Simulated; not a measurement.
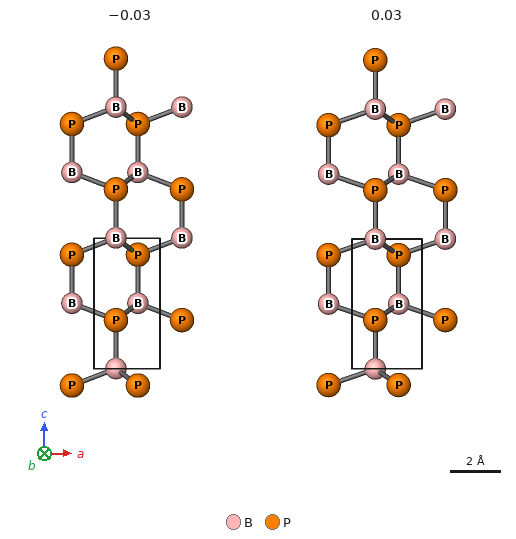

Crystalline BP (set up in P6_3mc), under biaxial strain in the a–b plane (c and atoms relaxed), with energies (extrapolated to zero smearing) counted from the relaxed crystal, which is the row at zero. The picture shows the first and the last member. Style: ball-and-stick. Shown: the cell of the calculation, repeated 1 × 1 × 2 with one cell outlined, along the b axis.

Computed with an electronic-structure code: DFT PBE, scalar-relativistic, plane waves, PAW. Set-up: plane-wave cutoff 420 eV; k-point mesh 12 × 12 × 6; occupations gaussian; smearing width 0.02 eV; no spin polarisation; force threshold 0.008 eV/Å.

```json
{"strain": "−0.03", "energy (meV/atom)": "32.20", "a (Å)": "3.104", "c (Å)": "5.326", "band gap (eV)": "0.61"}
{"strain": "−0.02", "energy (meV/atom)": "14.00", "a (Å)": "3.136", "c (Å)": "5.318", "band gap (eV)": "0.78"}
{"strain": "−0.01", "energy (meV/atom)": "3.43", "a (Å)": "3.168", "c (Å)": "5.312", "band gap (eV)": "0.94"}
{"strain": "0.0", "energy (meV/atom)": "0.00", "a (Å)": "3.200", "c (Å)": "5.306", "band gap (eV)": "1.08"}
{"strain": "0.01", "energy (meV/atom)": "3.27", "a (Å)": "3.232", "c (Å)": "5.300", "band gap (eV)": "1.16"}
{"strain": "0.02", "energy (meV/atom)": "?", "a (Å)": "?", "c (Å)": "?", "band gap (eV)": "?"}
{"strain": "0.03", "energy (meV/atom)": "28.15", "a (Å)": "3.296", "c (Å)": "5.292", "band gap (eV)": "1.09"}
```

**Estimate the missing row from the others, and compare with the calculation.**

A parabola through three neighbouring rows (0.0, 0.01, 0.03) gives, with Lagrange weights, (−0.3333)(0.00) + (1.0000)(3.27) + (0.3333)(28.15) = 12.65 meV/atom. The calculation gives 12.80 meV/atom (a = 3.264 Å, c = 5.296 Å). The estimate is 0.15 meV/atom too low. For the gap a parabola through the rows 0.0, 0.01, 0.03 gives 1.16 eV, and the calculation 1.13 eV (semilocal gaps, lower than measured ones as a rule). From the first member to the last: B–P 1.919 → 2.012 Å, B–P 1.975 → 1.993 Å.

The whole series:

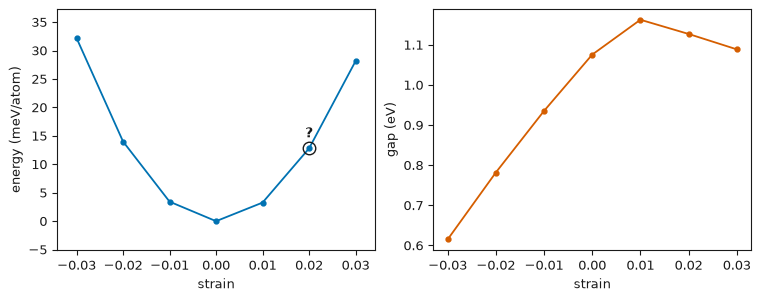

Wall times with 4 atoms in the input, where recorded: PBE single point, 5.4 s; PBE cell relaxation (6 runs), 28 to 48 s each. They ran on one thread of Arm Neoverse V1. Launch command: `dft run input.yaml --threads 1 --pin off --max-ram 2560MiB --backend cpu --events-out ev --progress --plain --runs-dir out`. This isn't a like-for-like benchmark. The hosts were shared, so the times are rough. The program was a development build.
